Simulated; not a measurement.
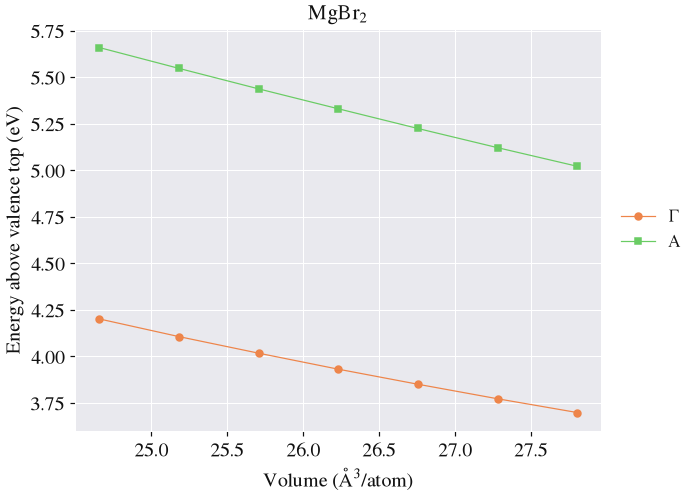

Lowest conduction level at each named k point, counted from the valence-band top at Γ.

System: CdI2-type MgBr2, space group P-3m1, 3 atoms in the cell. The cell is scaled at fixed shape and fractional positions. At 26.23 Å³/atom, a = 3.810 Å, c = 6.260 Å (hexagonal axes). Level of theory: LDA, built-in PAW, no spin polarisation, no spin-orbit coupling, 7×7×4 k mesh, 420 eV cutoff, Fermi-Dirac smearing of 0.05 eV.

Q: How does each level move from 24.66 Å³/atom to 27.81 Å³/atom?

A: Γ falls by 0.50 eV and A falls by 0.64 eV.

Q: What are the deformation potentials dE/d ln V?

A: Straight lines against ln V have slopes of −4.2 eV at Γ and −5.3 eV at A.

Q: Which of these conduction levels is lowest, and does that change?

A: The lowest is the one at Γ, over the whole range, so among these points the gap stays direct.

The values:
```
       volume  Γ (eV)  A (eV)
24.66 Å³/atom    4.20    5.66
25.18 Å³/atom    4.11    5.55
25.71 Å³/atom    4.02    5.44
26.23 Å³/atom    3.93    5.33
26.76 Å³/atom    3.85    5.22
27.28 Å³/atom    3.77    5.12
27.81 Å³/atom    3.70    5.02
```

The cell's inner coordinates are idealised or old. Spin-orbit coupling is left out, which matters for Br. The PAW data sets were made with another functional. LDA, GGA and most meta-GGA functionals understate gaps.

Run times: 7 timed runs behind this (LDA single point; inputs of 3 atoms) took 1.5 to 2.4 s of wall time each (median 1.7 s), on one thread of Intel Xeon at 2.3 GHz. Launch command: `dft run input.yaml --threads 1 --pin off --max-ram 3584MiB --backend cpu --events-out ev --progress --plain --runs-dir out`. The hosts were shared, and the program was a development build.
